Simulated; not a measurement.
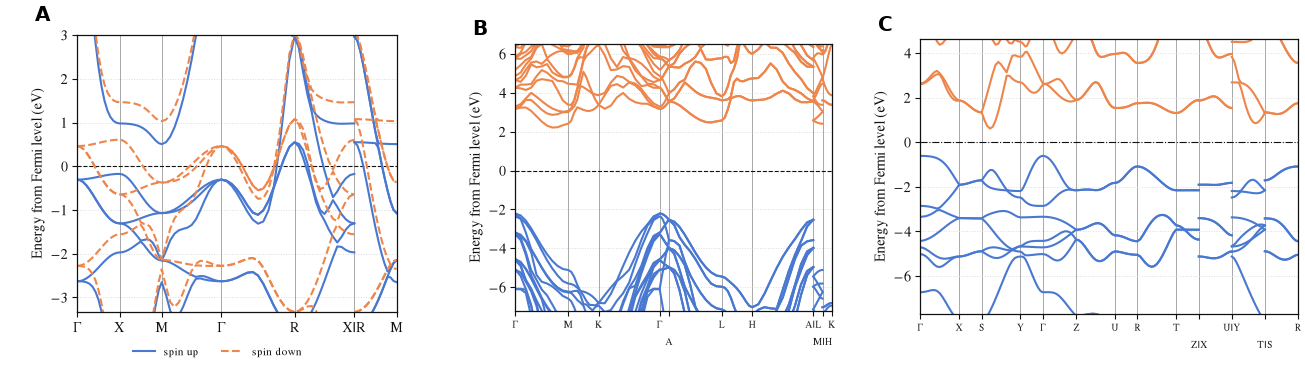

Three computed band structures (energies from the Fermi level, put mid-gap where there is a gap).

### Match each plot to its system.
1. C, space group P6_3/mmc (No. 194), 12 atoms in the cell; PBE, the program
2. AlFe, space group Pm-3m (No. 221), 2 atoms in the cell; PBEsol, the program
3. SnO, space group Pmn2_1 (No. 31), 4 atoms in the cell; PBEsol, the program

A is 2 (AlFe: metal, path Γ–X–M–Γ–R–X|R–M); B is 1 (C: gap 4.4 eV, path Γ–M–K–Γ–A–L–H–A|L–M|H–K); C is 3 (SnO: gap 1.2 eV, path Γ–X–S–Y–Γ–Z–U–R–T–Z|X–U|Y–T|S–R).

Time and hardware: 3 timed runs behind this (inputs of 2 to 12 atoms) took 14 s to 1.9 min of wall time each, on 1 to 2 threads of Arm Neoverse V1 or Arm Neoverse V2. The hosts were shared, and the program was a development build.
